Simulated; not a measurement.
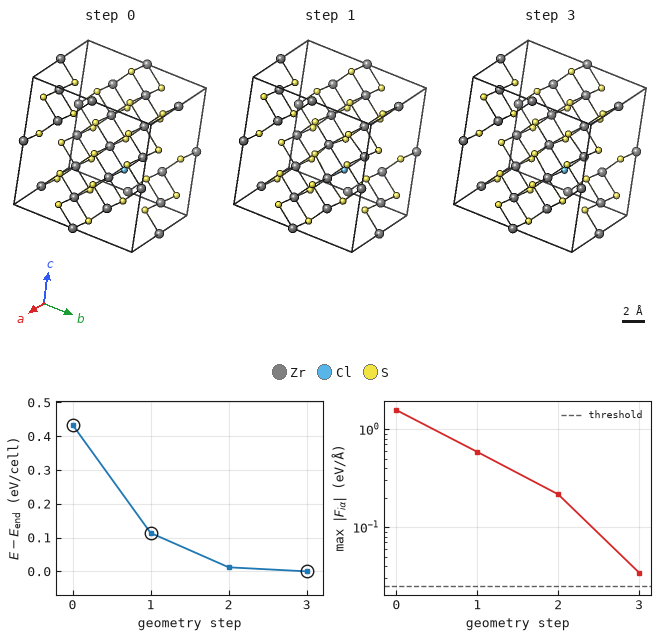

Frames of a relaxation of a defect cell of composition Zr16S31Cl, marked on the history of the run. The picture is a ball-and-stick view of the cell of the calculation (origin shifted), seen slightly off an axis.

Case: Cl on a S site (d), charge +0, atoms relaxed at the host's cell.

Theory: DFT PBE, scalar-relativistic, plane waves, PAW. Set-up: plane-wave cutoff 420 eV; k-point mesh 2 × 2 × 2; occupations gaussian; smearing width 0.01 eV; mesh shifted by (0.5, 0.5, 0.5); collinear spin; atoms relaxed in a fixed cell; force threshold 0.025 eV/Å; at most 45 steps.

> What happens along the run?

The run was cut off at its time limit before it had confirmed the relaxation, so the last structure need not be the relaxed one. The largest move is that of a Zr atom, 0.15 Å along [−1 −2 1]. By element the largest moves are Zr 0.15 Å, S 0.05 Å, Cl 0.04 Å. The cell stays as it was. Near-neighbour distances that change, for instance: Cl–Zr 2.574 → 2.746 Å, S–Zr 2.574 → 2.472 Å, S–Zr 2.574 → 2.615 Å, S–Zr 2.574 → 2.547 Å. Bond angles that change, for instance: Zr–S–Zr 91.4° → 99.1°, S–Zr–S 180.0° → 173.0°, Cl–Zr–S 91.4° → 87.9°. After 3 geometry steps the energy has fallen by 0.434 eV per cell of the calculation. Largest force component: 1.6 eV/Å at the start, 0.034 eV/Å at the end. From step 0 to 1: Zr atoms move most (0.19 Å), energy −0.320 eV per cell of the calculation. From step 1 to 3: Zr atoms move most (0.05 Å), energy −0.114 eV per cell of the calculation.

```tsv
step	E − E(0), meV/atom	largest force component, eV/Å
0	0.00	1.5586
1	-6.67	0.5838
2	-8.79	0.2155
3	-9.04	0.0342
```

Run time: a run of the PBE relaxation behind this (48 atoms in its input) was stopped at its time limit after 10 min of wall time on 4 threads of Arm Neoverse V1, with a peak memory of 4.1 GiB. Command: `dft run input.yaml --threads 4 --pin off --max-ram 6144MiB --backend cpu --events-out ev --progress --plain --runs-dir out`. The machine was shared with other jobs. The program was a development build.
